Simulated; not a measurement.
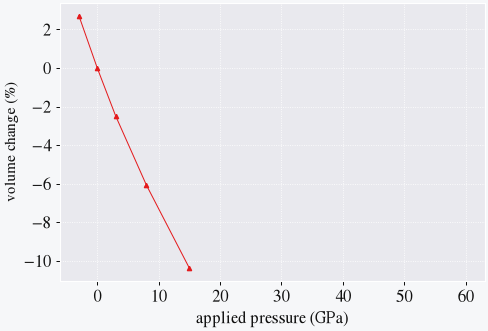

The figure shows the volume change against applied pressure for Ti, space group Fm-3m (No. 225).

Cell as given: a = 2.868 Å, b = 2.868 Å, c = 2.868 Å, α = 60.00°, β = 60.00°, γ = 60.00°; 1 atom.

Method: volume, enthalpy and cell of a crystal along a series of hydrostatic pressures at zero temperature, keeping its symmetry; changes are against the given cell; the k mesh follows the cell and the gap; plane waves with PAW datasets, Γ-centred k mesh. Level: PBEsol, no spin polarisation.

wave cutoff 420 eV; occupations Gaussian; k mesh at zero pressure 18×18×18; smearing width at zero pressure 0.1 eV.

The points at applied pressure 30 GPa and 60 GPa are left out of the plot. What values does the calculation give there?

```
applied pressure (GPa)  volume change (%)
                    30             -17.42
                    60             -27.04
```

Caveats: far from the equilibrium volume.

Run times: 7 timed runs behind this needed 5.2 to 25 s of wall time each (median 6.4 s), on one thread of Arm Neoverse V2 or Intel Xeon at 2.5 GHz (Skylake/Cascade Lake). Among them: PBEsol cell relaxation, 25 s. The hosts were shared, and the program was a development build.
